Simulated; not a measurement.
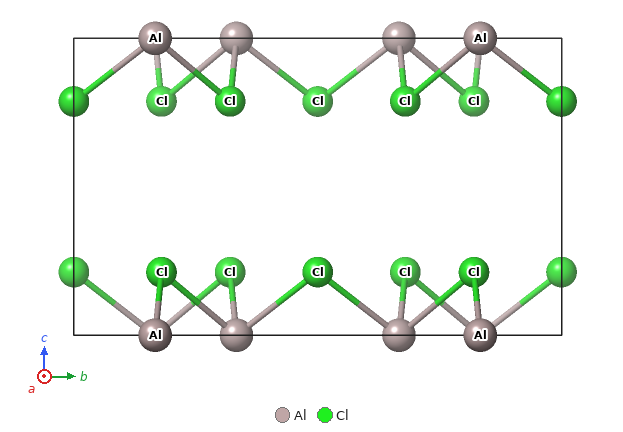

The figure gives a ball-and-stick picture of the atoms, viewed along the a axis. The frame is the conventional unit cell; atoms at its boundary are shown with their periodic copies.

Cell parameters: a = 5.93 Å, b = 10.28 Å, c = 6.54 Å, α = 90.00°, β = 106.98°, γ = 90.00°.

Bonding distances used: Al–Cl up to 2.90 Å (cut-off distances).

The composition is AlCl$_{3}$.

Question: To which lattice type does it belong?

Answer: Base-centred monoclinic.

Question: How many neighbours does Cl have, and of what kind?

Answer: Each Cl has two Al in a bent arrangement at about 2.3 Å.

Question: What is the topology of the bonding, in broad terms?

Answer: The contacts within bonding distance build AlCl3 layers parallel to (001).

The structure comes from a structure based on an entry of the Crystallography Open Database. Earlier steps of the study may have refined or changed the cell and positions. It was run through an electronic-structure code as a DFT input.

A run of the PBEsol single point behind this (8 atoms in its input) took 21 s (wall time) on 2 threads of Arm Neoverse V2, with a peak memory of 0.57 GiB. The host was shared, so the time is rough. The program was a development build.
